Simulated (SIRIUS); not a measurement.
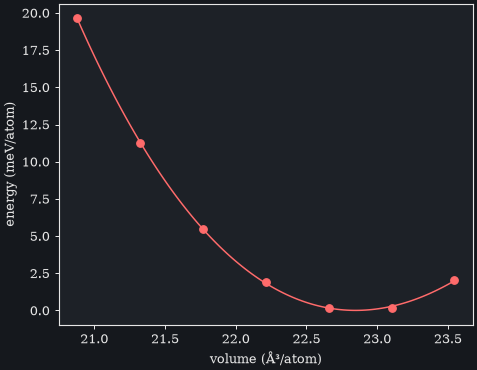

The picture above shows the energy against volume.

Computed with SIRIUS 7.12.0: all-electron LAPW DFT, no spin polarisation; energies at scaled volumes of the given cell, shape and fractions fixed, counted from the fit's minimum, third-order Birch-Murnaghan fit. Level: PBE.

**For which of these solids was it computed?**
A. WS₂, R3m (No. 160)
B. LiPb, R-3m (No. 166)
C. MgTe, F-43m (No. 216)

B, LiPb: energy from 0.16 meV/atom to 19.65 meV/atom, V0 22.85 Å³/atom, B0 31.5 GPa. The others give: WS₂, energy from 0.58 meV/atom to 76.90 meV/atom, V0 18.25 Å³/atom, B0 156 GPa; MgTe, energy from −0.03 meV/atom to 26.39 meV/atom, V0 34.45 Å³/atom, B0 33.4 GPa.

For LiPb, limits of the calculation: spin-orbit coupling left out, heavy elements; the atomic fractions, and in a volume scan the shape, are frozen while scaling, which makes layered, chain and framework solids too stiff.

For WS₂, limits of the calculation: the atomic fractions, and in a volume scan the shape, are frozen while scaling, which makes layered, chain and framework solids too stiff.

Time and hardware: 3 timed runs behind this (PBE equation of state; inputs of 2 to 3 atoms) took 5.6 to 53 min of wall time each, on one thread of Arm Neoverse V2 or Intel Xeon Platinum 8259CL (Skylake/Cascade Lake). The hosts were shared with other jobs, which can slow a run.
